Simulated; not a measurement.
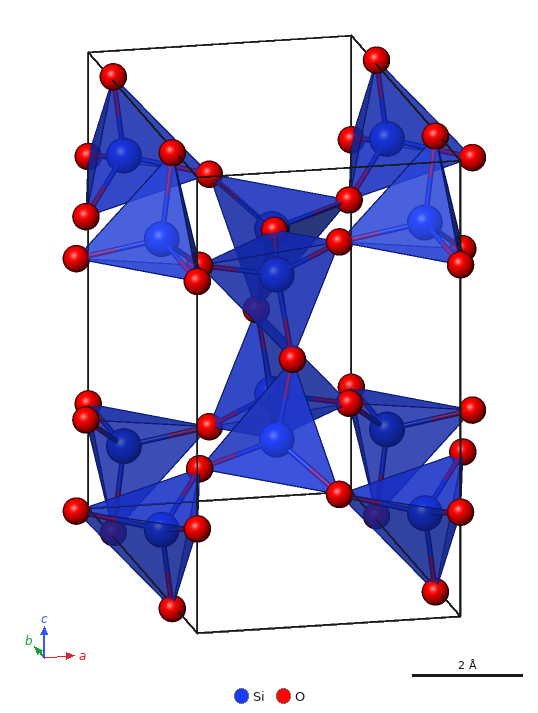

This polyhedral model is shown slightly off an axis. The lines enclose the conventional unit cell; boundary atoms appear with their images. Some atoms of the next cells are drawn as well.

SiO₂, space group Pnnm (No. 58), a = 4.96 Å, b = 8.74 Å, c = 8.68 Å, α = 90.00°, β = 90.00°, γ = 90.00°.

Electronic-structure method: DFT LDA, scalar-relativistic, plane waves, PAW. Parameters: a kinetic-energy cutoff of 420 eV, a 6×4×4 sampling of the Brillouin zone, Gaussian smearing of 0.02 eV, no spin polarisation.

Q: What does the calculation say: metal or gapped?

A: An insulator at this level, with a gap of 5.52 eV on the k-mesh (the true edges may lie between mesh points, so the gap can be somewhat smaller).

The structure comes from a structure listed in the Materials Project. The atoms were relaxed in a fixed cell with DFT LDA, scalar-relativistic, plane waves, PAW.

Run time: the LDA relaxation behind this (24 atoms in its input) took 3.6 min of wall time on 4 threads of Intel Xeon at 2.5 GHz (Skylake/Cascade Lake), with a peak memory of 1.5 GiB. The host was shared, so the time is rough. The program was a development build.
